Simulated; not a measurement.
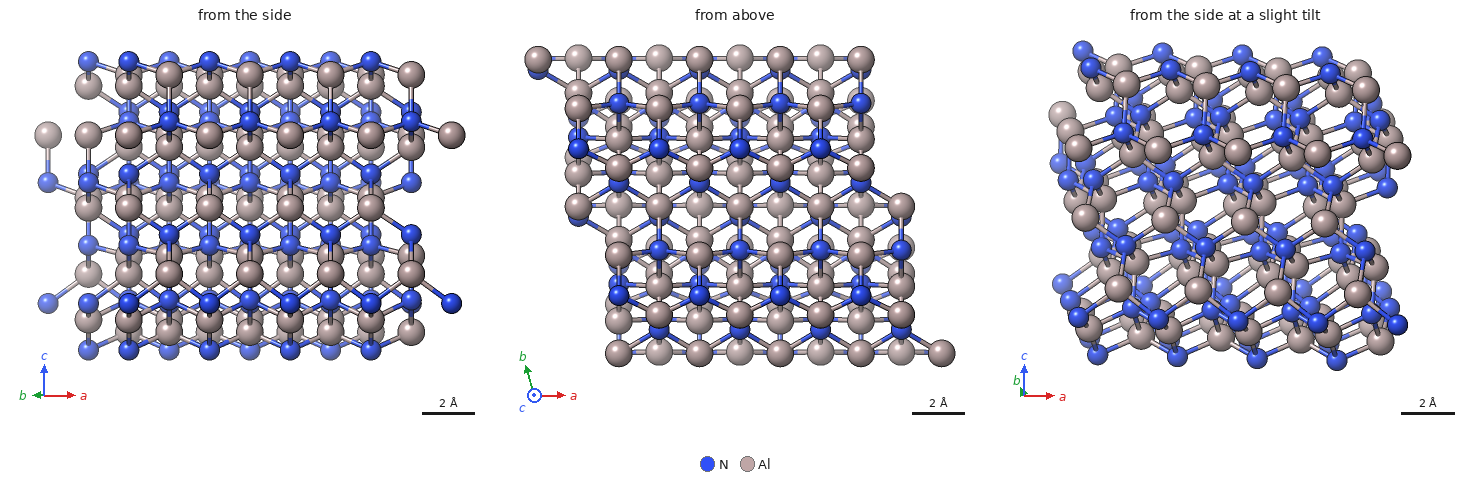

A ball-and-stick picture of a periodic slab, seen from the side, from above and from the side at a slight tilt. The surface normal points up in side views; the vacuum is left out. 4×2 cells are drawn in the plane, with atoms at the edges repeated.

The cell holds 10 Al, 10 N. The slab was cut from bulk AlN (P6_3mc).

**How far does the slab extend along the normal?**

About 11 Å from the lowest to the highest atom.

**On which plane does the slab lie?**

(1 0 1).

The starting point was a structure as deposited in the Crystallography Open Database, from which, or from its relaxed cell, a slab was cut. The atoms were relaxed in a fixed cell with DFT PBEsol, scalar-relativistic, plane waves, PAW.

Timing: the PBEsol relaxation behind this (20 atoms in its input) took 12 min (wall time) on 2 threads of Arm Neoverse V2, with a peak memory of 1 GiB. The host was shared, and the program was a development build.
